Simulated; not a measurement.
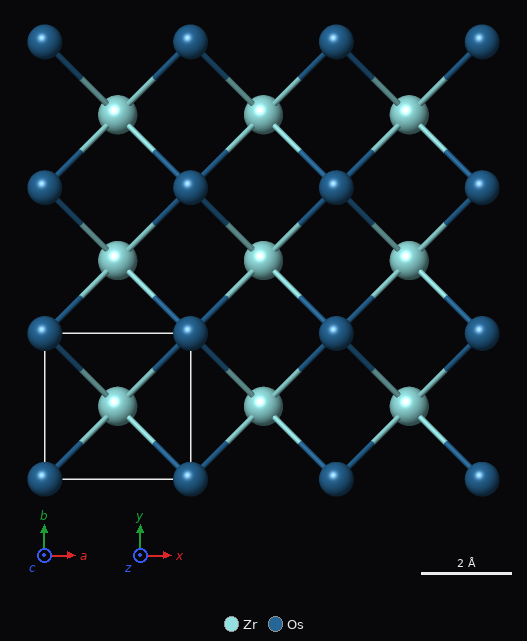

Solid ZrOs (Pm-3m): the cell is strained in shear in the xy plane, with the atoms kept at their fractional coordinates. x, y and z are the Cartesian axes of the input. The picture shows the reference cell. The picture is a ball-and-stick view of the cell of the calculation, repeated 3 × 3 × 2 with one cell outlined, seen along the c axis.

All numbers below come from an electronic-structure code, DFT PBEsol, scalar-relativistic, plane waves, PAW. (plane-wave cutoff 420 eV; k-point mesh 14 × 14 × 14; occupations gaussian; smearing width 0.15 eV; no spin polarisation). Energies (free energies at the smearing named) are counted from the cell as listed in its source, which wasn't relaxed.

The input:
```yaml
crystal:
  lattice:
    - [3.263, 0.0, 0.0]
    - [0.0, 3.263, 0.0]
    - [0.0, 0.0, 3.263]
  atoms:
    - { symbol: Zr, position: [0.5, 0.5, 0.5] }
    - { symbol: Os, position: [0.0, 0.0, 0.0] }
basis:
  ecutwfc: 420
kpoints:
  mp_grid: { grid: [14, 14, 14] }
hamiltonian:
  xc: pbesol
scf:
  occupations: { method: gaussian, width: 0.15 }
output:
  forces: true
  stress: true
  eigenvalues: true
  write_density: true
  write_potential: true
  elf: true
  volumetric_format: npy
```

Command:
```bash
dft run input.yaml --threads 1 --pin off --max-ram 2560MiB --backend cpu --events-out ev --progress --plain --runs-dir out
```

> Predict the energy profile (the strain: −0.1500, −0.1125, −0.0750, −0.0375, 0.0000, 0.0187, 0.0375, 0.0562, 0.0750, 0.0937, 0.1125, 0.1312, 0.1500).

```
engineering shear strain  ΔE (meV/atom)
                 −0.1500          114.4
                 −0.1125           63.2
                 −0.0750           27.7
                 −0.0375            6.8
                  0.0000            0.0
                  0.0187            1.7
                  0.0375            6.8
                  0.0562           15.4
                  0.0750           27.7
                  0.0937           43.5
                  0.1125           63.2
                  0.1312           86.7
                  0.1500          114.4
```

Points that are alike by symmetry were computed once.

The lowest computed point lies at the strain 0.00 (0.0 meV/atom). The unrelaxed reference is under a pressure of −3.2 GPa. The distortion takes the space group from Pm-3m to Cmmm. At the strain −0.15 the cell of the drawing goes a 3.263 → 3.272 Å, b 3.263 → 3.272 Å, γ 90.0° → 98.6°.

Run times: 9 of the runs behind this (PBEsol single point; inputs of 2 atoms) took 5.6 to 20 s of wall time each (median 14 s), on one thread of Arm Neoverse V1. The hosts were shared with other jobs. The program was a development build.
